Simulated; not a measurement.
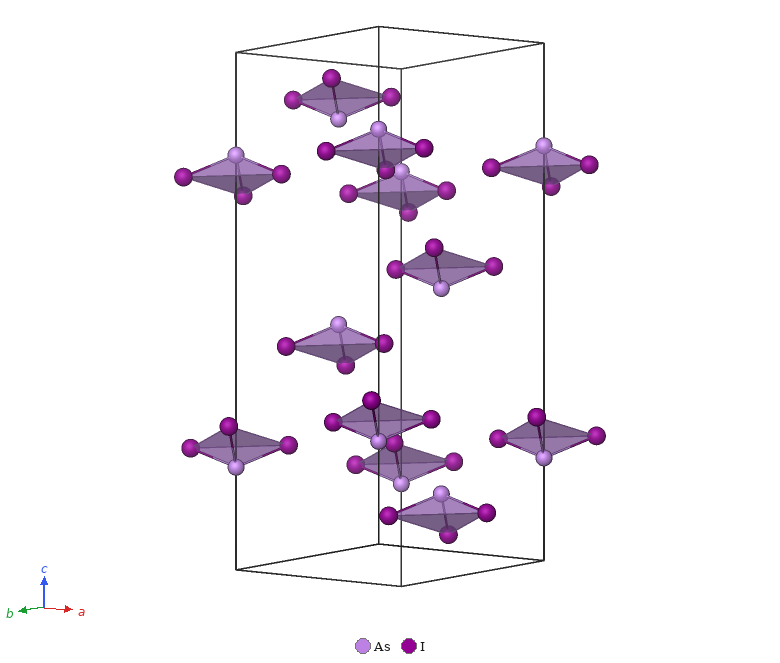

Polyhedra are drawn about As (bonds: As–I below 2.9 Å); other atoms are plain spheres.

The compound is AsI3 (space group R-3, No. 148), taken as a calculation's input that goes back to an entry of the Crystallography Open Database (an earlier step may have relaxed or displaced it).

Sharing among the drawn polyhedra:

| site | polyhedron | corner-sharing neighbours | edge-sharing | face-sharing | bond (Å) |
| --- | --- | --- | --- | --- | --- |
| As | AsI3 trigonal pyramid | 0 | 0 | 0 | 2.56 |

The trigonal pyramids are isolated from each other.

Cost: the PBE+D3(BJ) single point behind this (16 atoms in its input) took 9.1 s on 4 threads (processor not recorded). The program was a development build.
